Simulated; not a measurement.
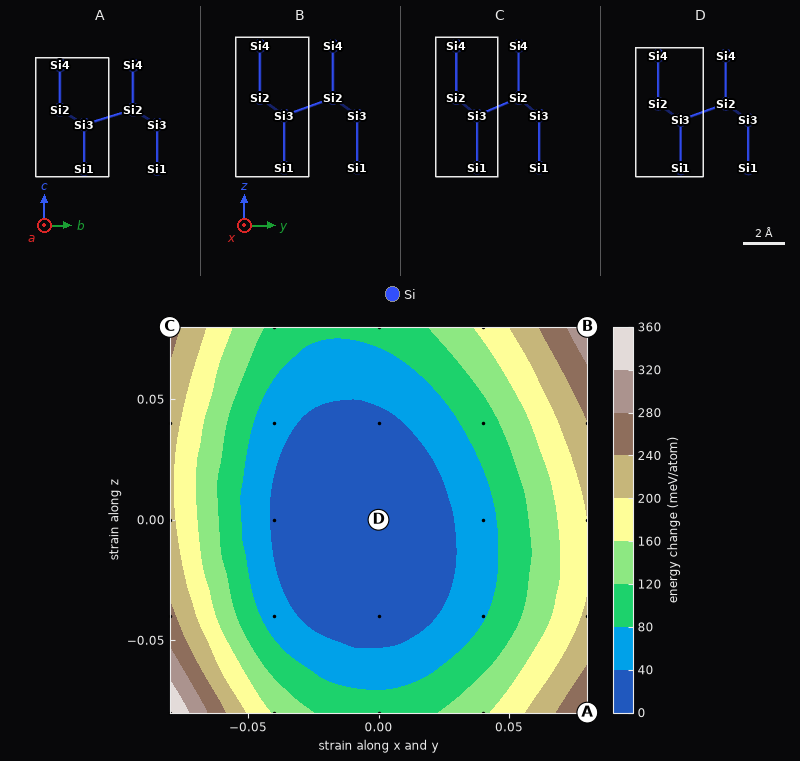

A scan of a crystal of Si (P6_3/mmc): the cell is strained equally along x and y and separately along z, with the atoms kept at their fractional coordinates. x, y and z are the Cartesian axes of the input. The map is interpolated between the computed points (dots). The lettered frames are marked on it. The picture is a ball-and-stick view of the cell of the calculation, repeated 1 × 2 × 1 with one cell outlined, seen along the a axis.

These are results of an electronic-structure code, DFT LDA, scalar-relativistic, plane waves, PAW, not measurements. Set-up: plane-wave cutoff 420 eV; k-point mesh 12 × 12 × 6; occupations gaussian; smearing width 0.03 eV; no spin polarisation. Energies (free energies at the smearing named) are counted from the cell as listed in its source, which wasn't relaxed.

Describe the energy landscape.

Answer. In pairs of (strain along x and y; strain along z): the lowest computed point lies at (0.000, 0.000) (0 meV/atom), the highest at (−0.080, −0.080) (360 meV/atom).  Over the ranges scanned the energy rises more along the first axis, the in-plane strain. The pressure runs from −13.9 GPa at (0.080, 0.080) to 35.0 GPa at (−0.080, −0.080). The band gap on the mesh, 0.31 eV in the reference, closes at 11 of the 25 computed points. The frames lie at A (0.080, −0.080): 279 meV/atom, B (0.080, 0.080): 308 meV/atom, C (−0.080, 0.080): 255 meV/atom, D (0.000, 0.000): 0 meV/atom.

Timing: 25 of the runs behind this (LDA single point; inputs of 4 atoms) took 4.4 to 14 s of wall time each (median 9.2 s), on one thread of Intel Xeon Platinum 8488C (Sapphire Rapids) or Intel Xeon at 2.5 GHz (Skylake/Cascade Lake). Launch command: `dft run input.yaml --threads 1 --pin off --max-ram 2560MiB --backend cpu --events-out ev --progress --plain --runs-dir out`. The hosts were shared with other jobs. The program was a development build.
